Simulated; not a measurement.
Here is a crystal structure:

Space group Pm-3m (No. 221). a = 4.085 Å, b = 4.085 Å, c = 4.085 Å, α = 90.00°, β = 90.00°, γ = 90.00°
| atom | site | symmetry | x | y | z |
| --- | --- | --- | --- | --- | --- |
| Sn | 1a | m-3m | 0.0000 | 0.0000 | 0.0000 |
| Pt | 3c | 4/mm.m | 0.0000 | 0.5000 | 0.5000 |

### What does this file describe?

The structure is one of SnPt$_{3}$. Space group: Pm-3m (No. 221). Lattice: primitive cubic. Its structure type: Cu₃Au (L1₂) type. It has 4 atoms to the cell (1 Sn, 3 Pt). The coordination shell of Sn holds twelve Pt in a cuboctahedral arrangement at 2.89 Å. Each Pt has eight Pt and four Sn in a cuboctahedral arrangement (2.89 Å to Pt, 2.89 Å to Sn). The bonds build a three-dimensional framework.

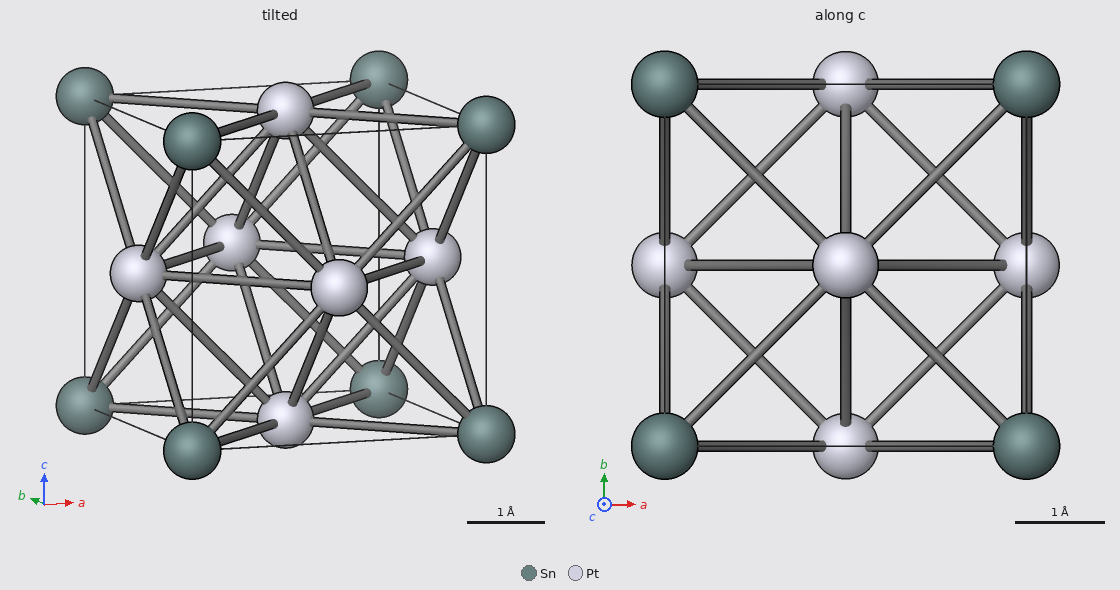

This ball-and-stick model is shown slightly off an axis and along the c axis. Atoms at the boundary of the conventional unit cell (the box) are drawn once for each face, edge or corner they touch.

The cell started as a structure based on an entry of the Crystallography Open Database. The cell was then strained or its atoms displaced on purpose. It went into a calculation with the program.

At this level of theory the run's own cell isn't at rest (stretched, at -11 GPa), so its distances can differ from those at equilibrium, the more so the softer the solid.

Cost: a run of the PBEsol single point behind this (4 atoms in its input) took 20 s on one thread of Intel Xeon at 2.5 GHz (Skylake/Cascade Lake), with a peak memory of 0.43 GiB. The command was `dft run input.yaml --threads 1 --pin off --max-ram 2560MiB --backend cpu --events-out ev --progress --plain --runs-dir out`. The host was shared, and the program was a development build.
